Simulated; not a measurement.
Fermi surface of SrAlGe (space group P-6m2, No. 187) from first principles.

The calculation's input:

```yaml
crystal:
  lattice:
    - [4.29651948, 0.0, 0.0]
    - [-2.14825974, 3.72089502, 0.0]
    - [0.0, 0.0, 4.77902219]
  atoms:
    - { symbol: Sr, position: [0.0, 0.0, 0.0] }
    - { symbol: Al, position: [0.66666667, 0.33333333, 0.5] }
    - { symbol: Ge, position: [0.33333333, 0.66666667, 0.5] }
basis:
  ecutwfc: 420
kpoints:
  mp_grid: { grid: [12, 12, 8] }
hamiltonian:
  xc: pbesol
scf:
  occupations: { method: gaussian, width: 0.05 }
output:
  forces: true
  eigenvalues: true
  eigenstates:
    nscf_kmesh: { grid: [30, 30, 24] }
    top_band: c6
    de_dk: true
    localisation: true
  stress: true
checkpoint:
  write: ck
  compress: false
  write_wavefunctions: false
  write_every: 100000
```

Launched as:

```sh
dft run input.yaml --threads 1 --pin off --max-ram 3072MiB --backend cpu --events-out ev --progress --plain --runs-dir out
```

The program printed:

```
Warning: RAYON_NUM_THREADS=1 ignored (pool sized by the plan → 1); use --threads N
Engine: dft, aarch64-unknown-linux-gnu
Pseudopotentials: kind: paw
Pseudopotential: Sr, paw, valence charge 10, recommended cutoff 420 eV (normal), Sr.paw
Pseudopotential: Al, paw, valence charge 3, recommended cutoff 420 eV (normal), Al.paw
Pseudopotential: Ge, paw, valence charge 14, recommended cutoff 420 eV (normal), Ge.paw
Functional definition: PBEsol
  exchange = pbesol_x
  correlation = pbesol_c
Crystal: 3 atoms, lattice volume = 76.402 Å³
Basis set: ecut = 420 eV, 1485 PW (Γ), exchange–correlation on 60×60×64 points (8 copies of the dense FFT grid, shifted against one another)
Bands: 18, of which v1, the nominal top of the filled ones, is band 14 counted from 1 (13 counted from 0)
Symmetry: 12 space group operations
Space group: P-6m2 (ITA 187), of the structure as read, at distance tolerance 4.2e-5 Å
k-points: 95 of 1152 (time reversal used)
Non-local potential: Sr, projectors of the file, l = 0: 3, l = 1: 2, l = 2: 2
Non-local potential: Al, projectors of the file, l = 0: 2, l = 1: 2, l = 2: 1
Non-local potential: Ge, projectors of the file, l = 0: 2, l = 1: 2, l = 2: 3, l = 3: 1
PAW form: soft (Blöchl's): semilocal exchange-correlation on the pseudo side does not see the compensation charge
PAW frozen core: Sr, regenerated for the run's functional, and the local potential with it (the file was generated under x = pbe(κ = 0.804, μ = 0.2195149727645171), c = pbe(β = 0.06672455060314922))
PAW frozen core: Al, regenerated for the run's functional, and the local potential with it (the file was generated under x = pbe(κ = 0.804, μ = 0.2195149727645171), c = pbe(β = 0.06672455060314922))
PAW frozen core: Ge, regenerated for the run's functional, and the local potential with it (the file was generated under x = pbe(κ = 0.804, μ = 0.2195149727645171), c = pbe(β = 0.06672455060314922))
PAW one-centre angular grid: Sr, 110 points (default); XC on 64 Gauss nodes
PAW one-centre angular grid: Al, 110 points (default); XC on 64 Gauss nodes
PAW one-centre angular grid: Ge, 590 points (default); XC on 64 Gauss nodes
Initial density: superposition of atomic densities (neutral atoms: chi_scale 0, normalization atom), corrected by the library's trained network
Initial wavefunctions: pseudopotential atomic-orbital guess
Functional: x = pbesol(κ = 0.804, μ = 0.12345679012345678), c = pbesol(β = 0.046)
SCF iter   1: F=—  HF=-8271.737466 eV  |F-HF|=—  |Δ(HF+E_count)|=         —  Δρ=3.88e-3  dr2=3.34e-2  ethr=1.77e-3  ⟨swp⟩=7.2  Hψ=10372  notcnv=0
SCF iter   2: F=—  HF=-8271.731416 eV  |F-HF|=—  |Δ(HF+E_count)|=   6.05e-3  Δρ=2.62e-3  dr2=1.72e-2  ethr=1.24e-4  ⟨swp⟩=1.7  Hψ=2592  notcnv=0  defer=4
SCF iter   3: F=—  HF=-8271.726625 eV  |F-HF|=—  |Δ(HF+E_count)|=   4.79e-3  Δρ=7.70e-4  dr2=4.78e-4  ethr=6.39e-5  ⟨swp⟩=2.1  Hψ=2428  notcnv=0  defer=5
SCF iter   4: F=—  HF=-8271.726472 eV  |F-HF|=—  |Δ(HF+E_count)|=   1.52e-4  Δρ=4.01e-4  dr2=2.01e-4  ethr=1.77e-6  ⟨swp⟩=2.0  Hψ=2869  notcnv=0  defer=5
SCF iter   5: F=—  HF=-8271.726443 eV  |F-HF|=—  |Δ(HF+E_count)|=   2.97e-5  Δρ=1.74e-4  dr2=6.28e-5  ethr=7.43e-7  ⟨swp⟩=2.0  Hψ=2863  notcnv=0  defer=5
SCF iter   6: F=—  HF=-8271.726390 eV  |F-HF|=—  |Δ(HF+E_count)|=   5.23e-5  Δρ=6.77e-5  dr2=9.71e-6  ethr=2.33e-7  ⟨swp⟩=2.9  Hψ=2847  notcnv=0  defer=5
SCF iter   7: F=—  HF=-8271.726382 eV  |F-HF|=—  |Δ(HF+E_count)|=   8.07e-6  Δρ=1.32e-5  dr2=3.80e-7  ethr=3.60e-8  ⟨swp⟩=2.3  Hψ=2252  notcnv=0  defer=5
SCF iter   8: F=—  HF=-8271.726383 eV  |F-HF|=—  |Δ(HF+E_count)|=   3.34e-7  Δρ=2.65e-6  dr2=1.12e-8  ethr=1.41e-9  ⟨swp⟩=2.2  Hψ=2481  notcnv=0  defer=14
SCF iter   9: F=—  HF=-8271.726383 eV  |F-HF|=—  |Δ(HF+E_count)|=   1.92e-9  Δρ=8.22e-7  dr2=6.59e-10  ethr=4.16e-11  ⟨swp⟩=2.4  Hψ=2434  notcnv=0  defer=14
SCF iter  10: F=—  HF=-8271.726383 eV  |F-HF|=—  |Δ(HF+E_count)|=  9.46e-11  Δρ=1.84e-7  dr2=3.35e-11  ethr=2.44e-12  ⟨swp⟩=2.0  Hψ=2574  notcnv=0  defer=14
SCF iter  11: F=-8271.726383 eV  HF=-8271.726383 eV  |F-HF|=3.64e-12  |Δ(HF+E_count)|=  3.64e-12  Δρ=4.97e-8  dr2=2.99e-12  ethr=1.00e-12  ⟨swp⟩=7.6  Hψ=8689  notcnv=0
SCF 1 converged in 11 iterations: F = -8271.726383 eV  dr2 = 2.99e-12
  greatest PAW one-centre occupation: 0.998 electrons in one spin orbital (limit 2), on the Ge atom at site 2 (counted from 0), in its partial waves of l = 2
NSCF: frozen V_eff on 1183 k-points
SCF converged after 11 iterations
Free energy (F): -8271.726383 eV
Harris-Foulkes:  -8271.726383 eV  (|F-HF|=3.64e-12)
Internal energy: -8271.724754 eV  (E = F + TS)
E sigma→0 (E₀):  -8271.725568 eV
Entropy (-TS):   -0.001629 eV (-0.543 meV/atom)
Fermi energy:    7.951109 eV
--- Per-component energies (eV) ---
  E_band       = -242.595376
  E_kinetic    = 379.048907
  E_local      = -3335.740197  (includes V_loc(G=0)·N_el)
  E_nonlocal   = 633.589940
  E_hartree    = 1347.208301
  E_xc         = -285.615659
  E_vxc        = -254.916611  (∫ρ·V_xc dr)
  E_paw        = -5078.559971  (= ΣΔE_a)
  E_vpaw       = -358.994328  (= ΣTr[D̂ρ^β])
  E_aug_tail   = 0.000282  (compensation charges beyond the density's cutoff)
  E_ewald      = -1932.727780
  E_core_change = 1.071423  (= ΣΔE_core)
  E_smearing   = -0.001629  (= −TS)
  E_closure    = -0.000000  (closes the sum)
  Σ components = -8271.726383   (vs F -8271.726383, Δ=0.00e0)
--- Forces (eV/Å), atoms counted from 1 ---
  atom   1  Sr     0.00000000    -0.00000000     0.00000000
  atom   2  Al    -0.00000000     0.00000000     0.00000000
  atom   3  Ge     0.00000000    -0.00000000     0.00000000
  max |Σ_I F_I| component: 7.40e-17 eV/Å
--- Stress (GPa, compression-positive) ---
       -0.859874       0.000000       0.000000
        0.000000      -0.859874       0.000000
        0.000000       0.000000      -1.767045
  P = ⅓ Tr σ = -1.1623 GPa (-11.623 kbar)
--- Band table (eV; the first three rows and the last of 95) ---
  k-point 0: bands = ["-27.4518", "-16.4204", "-16.4204", "-16.3876", "-16.3813", "-16.3813", "-9.5756", "-9.4240", "-9.4240", "-2.3911", "6.1725", "6.5823", "6.5823", "7.2239", "8.4109", "10.5381", "10.5381", "12.0388"]
  k-point 1: bands = ["-27.4516", "-16.4204", "-16.4204", "-16.3876", "-16.3814", "-16.3814", "-9.5888", "-9.4233", "-9.4233", "-2.3238", "5.4830", "6.6268", "6.6268", "7.7865", "8.6707", "10.1971", "10.1971", "11.9811"]
  k-point 2: bands = ["-27.4511", "-16.4204", "-16.4204", "-16.3873", "-16.3815", "-16.3815", "-9.6203", "-9.4215", "-9.4215", "-2.1531", "4.5831", "6.7420", "6.7420", "8.2234", "9.5270", "9.7224", "9.7224", "11.3049"]
  k-point 94: bands = ["-27.4396", "-16.4192", "-16.4185", "-16.3843", "-16.3828", "-16.3820", "-9.5920", "-9.5389", "-9.5365", "-0.6823", "2.0592", "4.3871", "6.2670", "7.0359", "10.1494", "11.5129", "12.5712", "12.9434"]
--- Fermi surface from the table of eigenstates, both spin states counted (twice the sheets' area in a run without spin) ---
  How far the three rows differ hints at the mesh's error and does not bound it.
  reading                E - E_F (eV)   area (Å⁻²)  resistivity times mean free path along x, y, z (Ω·m²), under one mean free path over the surface
  by tetrahedra               -0.0111       16.616  1.6598e-15  1.6598e-15  2.3496e-15
  by the states' slopes       -0.0148       16.475  1.6707e-15  1.6707e-15  2.3832e-15
  on every second point       -0.0040       16.690  1.6475e-15  1.6475e-15  2.3592e-15
```

Method: DFT PBEsol, scalar-relativistic, plane waves, PAW; levels and slopes on a dense k mesh at the converged density. No spin polarisation. The levels come from a k mesh of 30×30×24 points. Unrelaxed database geometry. The cell comes from a database of computed structures, not from a measurement.

One band crosses the Fermi level; this is a three-dimensional metal. The density of states at the Fermi level is 1.3 states/eV per primitive cell. The intraband plasma frequencies along the cartesian axes x, y and z of the cell as given are 4.2, 4.2 and 3.4 eV.

Band 14: an open network that joins neighbouring zones in all directions (the band is filled at Γ, H, M and L and empty at A); mean Fermi speed 5.8 × 10⁵ m/s; weight Sr (40 %), Al (35 %) and Ge (25 %).
Weights are shares of the states' density in the atoms' Voronoi cells.
The shape of the surface of band 14 changes its kind within 0.04 eV of this level, so small parts may appear, vanish, join or separate.

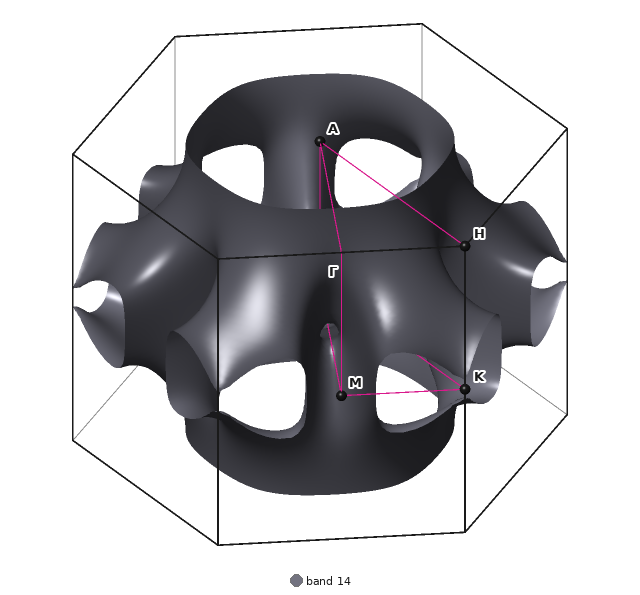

One band crosses. The brighter face of a sheet looks towards empty states.

Spin-orbit coupling is left out; with Sr it can split, shift or remove sheets. Necks and pockets thinner than about two mesh steps aren't resolved, so separate pockets may in truth be joined.

The run behind this (3 atoms in its input) took 2.8 min on one thread of Arm Neoverse V2, with a peak memory of 1 GiB. The host was shared, and the program was a development build.
